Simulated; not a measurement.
Consider SiNi.

Input

```
crystal:
  lattice:
    - [0.0, -4.4679769961, 0.0]
    - [0.0, 0.0, -4.4679769961]
    - [8.9359539923, 0.0, 0.0]
  atoms:
    - { symbol: Si, position: [0.1535354713, 0.1535354713, 0.4232322644] }
    - { symbol: Si, position: [0.1535354713, 0.1535354713, 0.9232322644] }
    - { symbol: Si, position: [0.8464645287, 0.6535354713, 0.3267677356] }
    - { symbol: Si, position: [0.8464645287, 0.6535354713, 0.8267677356] }
    - { symbol: Si, position: [0.3464645287, 0.8464645287, 0.1732322644] }
    - { symbol: Si, position: [0.3464645287, 0.8464645287, 0.6732322644] }
    - { symbol: Si, position: [0.6535354713, 0.3464645287, 0.0767677356] }
    - { symbol: Si, position: [0.6535354713, 0.3464645287, 0.5767677356] }
    - { symbol: Ni, position: [0.8510095113, 0.8510095113, 0.0744952443] }
    - { symbol: Ni, position: [0.8510095113, 0.8510095113, 0.5744952443] }
    - { symbol: Ni, position: [0.1489904887, 0.3510095113, 0.1755047557] }
    - { symbol: Ni, position: [0.1489904887, 0.3510095113, 0.6755047557] }
    - { symbol: Ni, position: [0.6489904887, 0.1489904887, 0.3244952443] }
    - { symbol: Ni, position: [0.6489904887, 0.1489904887, 0.8244952443] }
    - { symbol: Ni, position: [0.3510095113, 0.6489904887, 0.4255047557] }
    - { symbol: Ni, position: [0.3510095113, 0.6489904887, 0.9255047557] }
basis:
  ecutwfc: 420
kpoints:
  mp_grid: { grid: [9, 9, 5] }
hamiltonian:
  xc: pbesol
scf:
  occupations: { method: gaussian, width: 0.15 }
output:
  forces: true
  stress: true
  eigenvalues: true
  write_density: true
  write_potential: true
  elf: true
  volumetric_format: npy
```

Command:

```sh
dft run input.yaml --threads 2 --pin off --max-ram 5120MiB --backend cpu --events-out ev --progress --plain --runs-dir out
```

Space group P2₁3; computed without spin polarisation.

Method: DFT PBEsol, scalar-relativistic, plane waves, PAW.

What will maps of the valence pseudo-density and electron localisation function show?

Si–Ni (2.38 Å): ρ at the midpoint is about 0.42 e/Å³; the ELF peaks at about 0.70 in the valence shell of Si, 0.9 Å from its nucleus, and is about 0.45 at the midpoint.

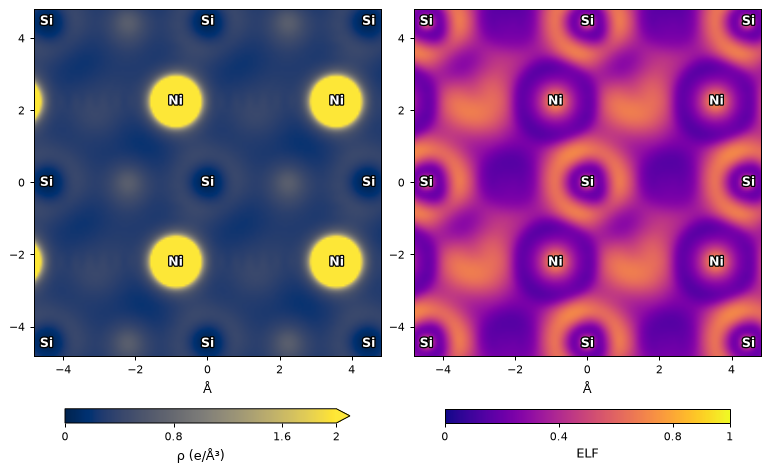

Computed valence pseudo-density and electron localisation function on the (001) plane of the calculation cell, in this order. Atoms just off the plane (Si, 0.9 Å away and Ni, 0.9 Å away) can leave unmarked features too.

In a PAW calculation such maps are meaningful between the atoms, not at the nuclei.

Cost: the PBEsol single point behind this (16 atoms in its input) took 36 s of wall time on 2 threads of AMD EPYC 9R45 (Zen 5), with a peak memory of 1.2 GiB. The host was shared, and the program was a development build.
